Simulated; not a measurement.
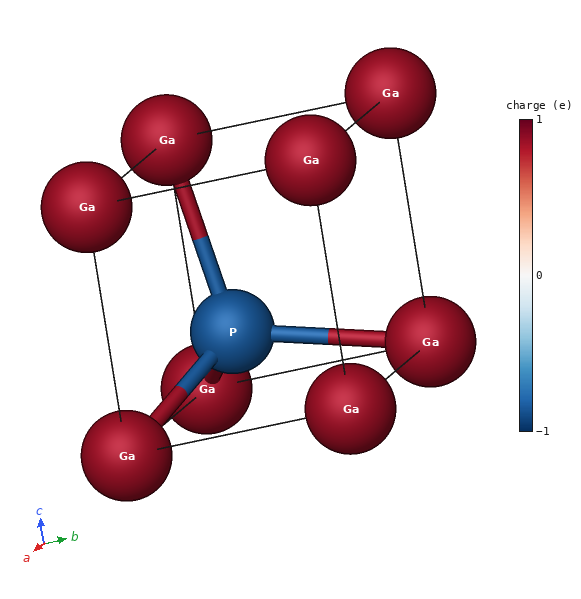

The image is a ball-and-stick drawing of a crystal, viewed slightly off an axis. The frame is the simulation cell; atoms at its boundary are shown with their periodic copies. The atoms of this GaP cell are coloured by their Bader charge.

All computed values are from DFT PBE, scalar-relativistic, plane waves, PAW. Settings: cutoff 420 eV, k-mesh 8×8×8, Gaussian smearing of 0.02 eV, no spin polarisation.

> What do the colours say about charge transfer?

Most positive: Ga; most negative: P. Charges: about Ga +0.8 e; P -0.8 e.

Starting structure: a structure as deposited in the Crystallography Open Database. Earlier steps of the study may have refined or changed the cell and positions. It was run through an electronic-structure code as a DFT input.

A run of the PBE single point behind this (2 atoms in its input) took 21 s (wall time) on one thread of Arm Neoverse V2. The host was shared, so the time is rough. The program was a development build.
